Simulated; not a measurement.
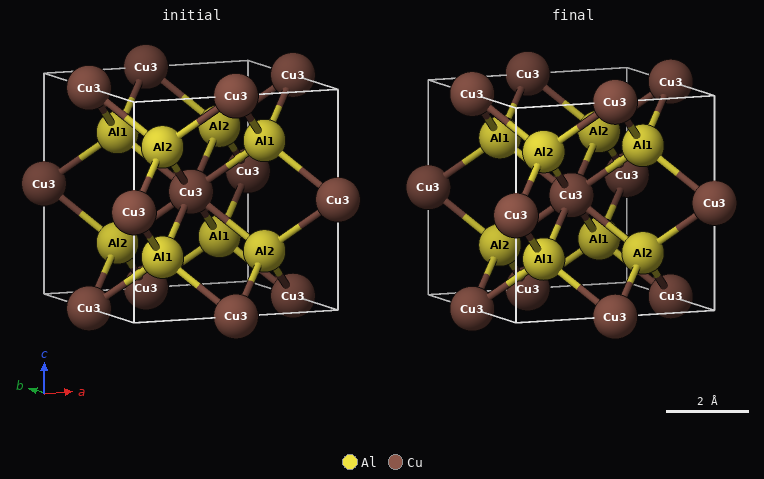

The structure of solid Al2Cu (set up in Fm-3m) before (left) and after (right) a relaxation, at one scale.

The picture is a ball-and-stick view of the conventional cell (4 times the calculation's cell), seen slightly off an axis. Lengths and directions refer to the drawn axes.

Case: relaxed at 35 GPa.

Method: DFT PBEsol, scalar-relativistic, plane waves, PAW. (plane-wave cutoff 420 eV; k-point mesh 16 × 16 × 16; occupations fermi dirac; smearing width 0.15 eV; target pressure 35 GPa; no spin polarisation; cell and atoms relaxed; force threshold 0.001 eV/Å; at most 60 steps)

What changed between the two?

Answer. No atom moves by more than 0.005 Å relative to the cell. Cell: a = b = c 5.485 → 5.337 Å (−2.7 %). Volume −7.9 %. Some distances before and after: Al1–Cu3 2.375 → 2.311 Å. The space group stays Fm-3m (No. 225). Over 4 accepted moves (6 points after the start) the energy rises by 176 meV per atom. With the target pressure of 35 GPa, the enthalpy E + pV changes by −61.2 meV per atom. All forces vanish by symmetry, so only the cell relaxes. Pressure: 18.00 GPa at the start and 35.00 GPa at the end. The SCF was repeated twice at an unchanged geometry on a basis and grid sized afresh for the cell, which shifted the energy by 0.4 meV per atom at most. The run took 41 s on 1 thread of Intel(R) Xeon(R) Platinum 8375C CPU @ 2.90GHz (Ice Lake), with other jobs on the host, peak memory 0.45 GiB.
